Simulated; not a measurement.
System: TiZn3.

```yaml
crystal:
  lattice:
    - [3.63114, 0.00000, 0.00000]
    - [0.00000, 3.63114, 0.00000]
    - [0.00000, 0.00000, 3.63114]
  atoms:
    - { symbol: Ti, position: [0.00000, 0.00000, 0.00000] }
    - { symbol: Zn, position: [0.00000, 0.50000, 0.50000] }
    - { symbol: Zn, position: [0.50000, 0.00000, 0.50000] }
    - { symbol: Zn, position: [0.50000, 0.50000, 0.00000] }
```

Space group Pm-3m; computed pressure about 25 GPa in this cell; computed without spin polarisation.

Method: DFT LDA, scalar-relativistic, plane waves, PAW.

**Predict the valence pseudo-density and electron localisation function between the atoms.**

Ti–Zn (2.57 Å): ρ is about 0.28 e/Å³ halfway; the ELF is about 0.25 at the midpoint (no shared electron pair shows on this line).

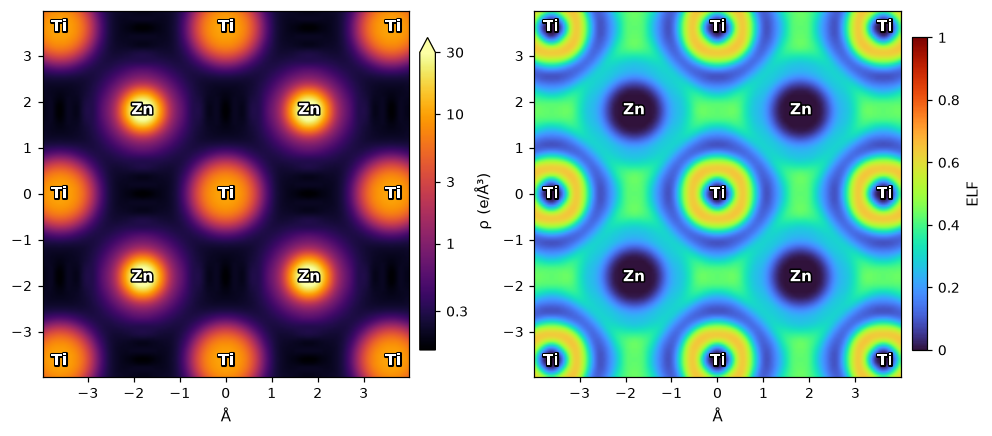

Computed valence pseudo-density and electron localisation function on the (001) plane of the conventional cell, in this order. 

The density is the valence pseudo-density of a PAW calculation; it isn't the true density close to the nuclei.

Cost: a run of the LDA cell relaxation behind this (4 atoms in its input) took 47 s (wall time) on one thread of Arm Neoverse V1, with a peak memory of 0.4 GiB. Command: `dft run input.yaml --threads 1 --pin off --max-ram 3072MiB --backend cpu --events-out ev --progress --plain --runs-dir out`. The host was shared with other jobs. The program was a development build.
